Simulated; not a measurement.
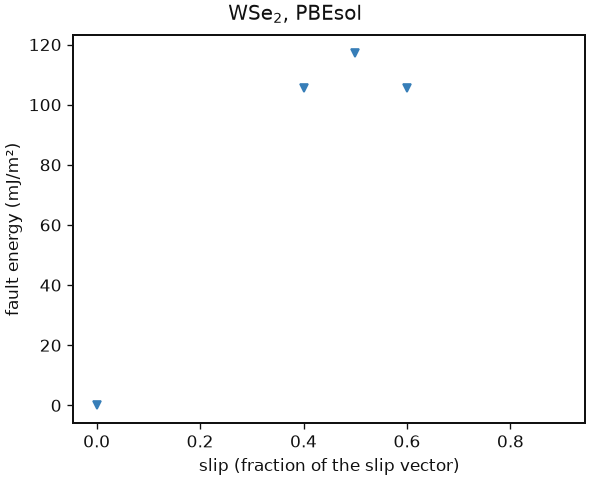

The picture above shows the fault energy against slip for WSe₂, space group P6_3/mmc (No. 194).

Structure:
```yaml
crystal:
  lattice:
    - [-3.27115, 0.00000, 0.00000]
    - [-1.63558, -2.83290, 0.00000]
    - [0.00000, 0.00000, 13.22067]
  atoms:
    - { symbol: W, position: [0.33333, 0.33333, 0.75000] }
    - { symbol: W, position: [0.66667, 0.66667, 0.25000] }
    - { symbol: Se, position: [0.33333, 0.33333, 0.12339] }
    - { symbol: Se, position: [0.66667, 0.66667, 0.62339] }
    - { symbol: Se, position: [0.33333, 0.33333, 0.37661] }
    - { symbol: Se, position: [0.66667, 0.66667, 0.87661] }
```

Calculation: rigid slide of a crystal across a plane by tilting cell vector c, one fault a cell, unrelaxed, by plane-wave density functional theory with PAW datasets, free energies less that of the undisturbed cell; scalar-relativistic. Level: PBEsol, no spin polarisation.

```tsv
setting	value
wave cutoff	420 eV
k mesh	9×9×2
occupations	Gaussian
smearing width	0.05 eV
k shift	(0, 0, 0) (mesh steps)
start	relaxed
height of the cut	0 (fraction of cell vector c)
slip vector	(1, 0) (multiples of cell vectors a and b)
```

The points at slip 0.6, 0.7, 0.8 and 0.9 follow from computed ones by symmetry.

The points at slip 0.1, 0.2, 0.3, 0.7, 0.8 and 0.9 are left out of the plot. What values does the calculation give there?

| slip (fraction of the slip vector) | fault energy (mJ/m²) |
| --- | --- |
| 0.1 | 10.5 |
| 0.2 | 38.7 |
| 0.3 | 74.9 |
| 0.7 | 74.9 |
| 0.8 | 38.7 |
| 0.9 | 10.5 |

Note: odd k mesh can miss points on the zone edge.

Run times: 6 of the runs behind this (PBEsol single point; inputs of 6 atoms) took 6.8 to 21 s of wall time each (median 17 s), on 2 threads of AMD EPYC 7R43 (Zen 3). Launch command: `dft run input.yaml --threads 2 --pin off --max-ram 5120MiB --backend cpu --events-out ev --progress --plain --runs-dir out`. The hosts were shared with other jobs. The program was a development build.
